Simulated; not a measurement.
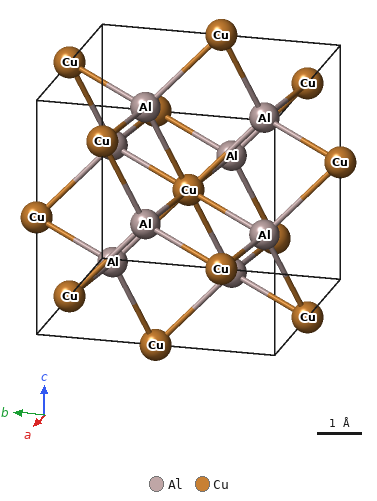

Lattice vibrations of solid Al$_{2}$Cu, space group Fm-3m (No. 225), at the zone centre. A ball-and-stick model of the conventional cell (4 times the calculation's cell), seen from a free direction. Lengths and directions refer to the drawn axes.

All numbers below come from DFT PBEsol, scalar-relativistic, plane waves, PAW. Settings: plane-wave cutoff 420 eV; k-point mesh 14 × 14 × 14; occupations fermi dirac; smearing width 0.15 eV; no spin polarisation.

The frequencies depend somewhat on the k-mesh and the smearing.

List the optical modes.

Answer. The calculation's cell holds 3 atoms, so there are 6 optical modes, in 2 levels. The optical modes span T₁u + T₂g. No level is unstable.

| level | symmetry | frequency (cm⁻¹) | activity |
| --- | --- | --- | --- |
| 1 | T₁u | 265 | infrared-active |
| 2 | T₂g | 287 | Raman-active |

In this calculation the crystal has no gap, so free carriers would screen its infrared response.

The modes drawn as arrows (one member of each degenerate set):

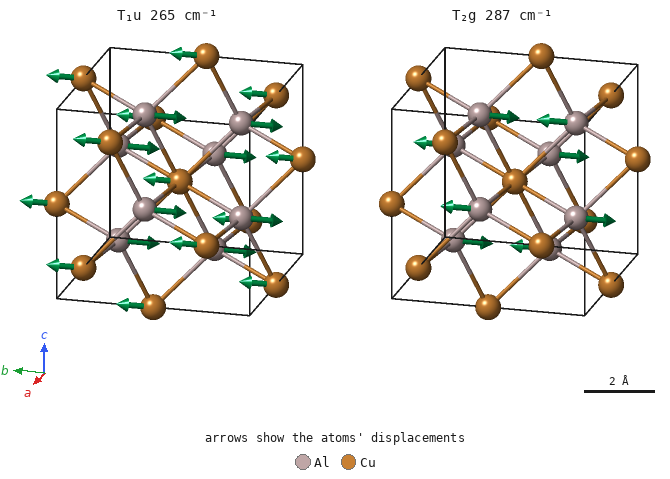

Timing: the PBEsol phonon run behind this took 59 s on one thread of Intel Xeon Platinum 8375C (Ice Lake), with a peak memory of 0.88 GiB. Launch command: `dft run input.yaml --threads 1 --pin off --max-ram 3072MiB --backend cpu --events-out ev --progress --plain --runs-dir out`. The host was shared, and the program was a development build.
